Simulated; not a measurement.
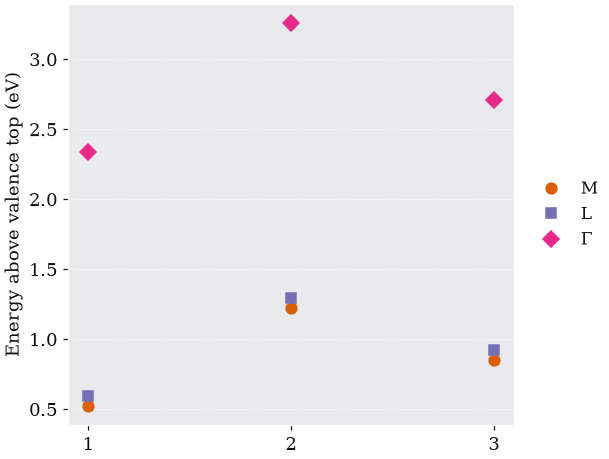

Lowest conduction level at each named k point, counted from the valence-band top at Γ, by several methods on one cell of Y₂CI₂, space group P-3m1 (No. 164), 5 atoms in the cell, relaxed with r2SCAN+rVV10, then under +0.73 % biaxial xy strain; a = 3.886 Å, c = 10.470 Å (hexagonal axes). All runs are without spin-orbit coupling and carry no moments. Points keep the names that they have in the unstrained cell. The names follow the standardised cell of this lattice; in reduced coordinates of the cell that was run, M is (0.5, 0, 0) and L is (0.5, 0, 0.5).

Which column is which method? They are r2SCAN, HSE06 and PBE.

Answer. 1 is PBE; 2 is HSE06; 3 is r2SCAN.

```
method  program  M (eV)  L (eV)  Γ (eV)
   PBE  unnamed    0.52    0.59    2.34
r2SCAN  unnamed    0.85    0.92    2.71
 HSE06  unnamed    1.22    1.29    3.26
```

Does HSE06 shift these levels rigidly from PBE?

Answer. The shifts are +0.70 eV at M, +0.70 eV at L and +0.92 eV at Γ, and at points that aren't plotted +0.92 eV (A), +0.87 eV (K) and +0.91 eV (H): over the named points that both runs hold, a spread of 0.22 eV on a mean of 0.84 eV, so one shift describes them only roughly.

Settings. PBE: built-in PAW set, 12×12×4 k mesh, 420 eV cutoff, Fermi-Dirac smearing of 0.02 eV. r2SCAN: built-in PAW set, 12×12×4 k mesh, 500 eV cutoff, fixed occupations. HSE06: built-in PAW set, 6×6×2 k mesh, 420 eV cutoff, fixed occupations.

Spin-orbit coupling is left out, which matters for I. The cell comes from a database of computed structures, and whether it is the stable form of this composition wasn't checked. LDA, GGA and most meta-GGA functionals understate gaps. r2SCAN and HSE06: the PAW data sets were made with another functional. HSE06: the k mesh is thin for exact exchange. The names follow the standardised cell of this lattice; in reduced coordinates of the cell that was run, A is (0, 0, 0.5), K is (0.333, 0.333, 0) and H is (0.333, 0.333, 0.5).

Wall-clock times with 5 atoms in the input: PBE single point, 5.7 s; r2SCAN single point, 14 s; HSE06 single point, 1.8 min. They ran on 4 threads of Arm Neoverse V1. Launch command: `dft run input.yaml --threads 4 --pin off --max-ram 4608MiB --backend cpu --events-out ev --progress --plain --runs-dir out`. This isn't a like-for-like benchmark. The hosts were shared, so the times are rough. The program was a development build.
